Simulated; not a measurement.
Si$_{2}$W

The calculation's input:

```
crystal:
  lattice:
    - [4.9460650567, 0.0, 0.0]
    - [-2.4730325284, 4.2834179878, 0.0]
    - [0.0, 0.0, 6.0804212329]
  atoms:
    - { symbol: Si, position: [0.836404821, 0.672809642, 0.5] }
    - { symbol: Si, position: [0.163595179, 0.836404821, 0.8333333333] }
    - { symbol: Si, position: [0.672809642, 0.836404821, 0.1666666667] }
    - { symbol: Si, position: [0.163595179, 0.327190358, 0.5] }
    - { symbol: Si, position: [0.836404821, 0.163595179, 0.8333333333] }
    - { symbol: Si, position: [0.327190358, 0.163595179, 0.1666666667] }
    - { symbol: W, position: [0.0, 0.5, 0.1666666667] }
    - { symbol: W, position: [0.5, 0.5, 0.8333333333] }
    - { symbol: W, position: [0.5, 0.0, 0.5] }
basis:
  ecutwfc: 500
kpoints:
  mp_grid: { grid: [12, 12, 6] }
hamiltonian:
  xc: r2scan
scf:
  occupations: { method: gaussian, width: 0.03 }
output:
  forces: true
  stress: true
  eigenvalues: true
  write_density: true
  write_potential: true
  elf: true
  volumetric_format: npy
```

Launched as:

```sh
dft run input.yaml --threads 2 --pin off --max-ram 5120MiB --backend cpu --events-out ev --progress --plain --runs-dir out
```

Below, planes, directions and counts refer to the conventional cell (a = 4.95 Å, b = 4.95 Å, c = 6.08 Å, α = 90.00°, β = 90.00°, γ = 120.00°).

Space group P6₂22; a structure from a database of computed crystals, not necessarily the ambient phase; changed on purpose from its base cell (strain +0.080 along x and y, -0.080 along z, atoms carried along); computed pressure about −6 GPa in this cell.

Level of theory: DFT r2SCAN, scalar-relativistic, plane waves, PAW.

The density is the valence pseudo-density of a PAW calculation; it isn't the true density close to the nuclei.

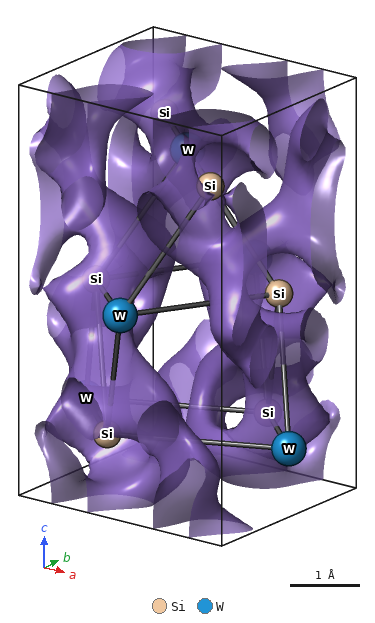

Figure 1. Isosurface of the ELF at 0.6 (purple), seen slightly off an axis. Core shells and regions of very low density are left out. Sticks mark near contacts.

> What do the ELF domains correspond to?

The ELF exceeds this value in channels that run through the cell in one direction, counted in one cell of 9 atoms. Any copies at cell faces, edges or corners count once. Along the contacts the grid gives the following. Si–Si (2.46 Å): the ELF peaks at about 0.75 between the atoms. Si–W (2.49 Å): the ELF peaks at about 0.80 in the valence shell of Si, 0.9 Å from its nucleus, and is about 0.50 at the midpoint.

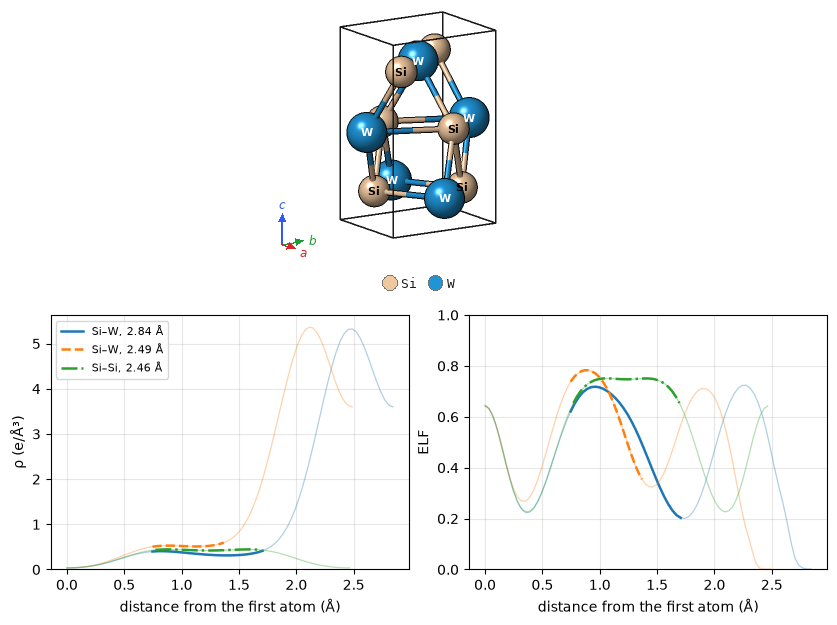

Figure 2. Valence charge density (pseudo) and electron localisation function along straight lines between neighbouring atoms. Thin, pale parts lie inside the atomic spheres. The structure is drawn too.

> Compare the contacts.

Si–W (2.84 Å): the density is about 0.31 e/Å³ at the midpoint; the ELF peaks at about 0.70 in the valence shell of Si, 1.0 Å from its nucleus, and is about 0.45 at the midpoint.
Si–W (2.49 Å): ρ is about 0.52 e/Å³ halfway; the ELF peaks at about 0.80 in the valence shell of Si, 0.9 Å from its nucleus, and is about 0.50 at the midpoint.
Si–Si (2.46 Å): the density is about 0.42 e/Å³ at the midpoint; the ELF peaks at about 0.75 between the atoms.

> Metal or insulator at this level of theory?

It has no gap at the Fermi level in this calculation.

Time and hardware: the r2SCAN single point behind this (9 atoms in its input) took 20 s (wall time) on 2 threads of Intel Xeon 6975P-C (Granite Rapids), with a peak memory of 0.86 GiB. The host was shared, and the program was a development build.
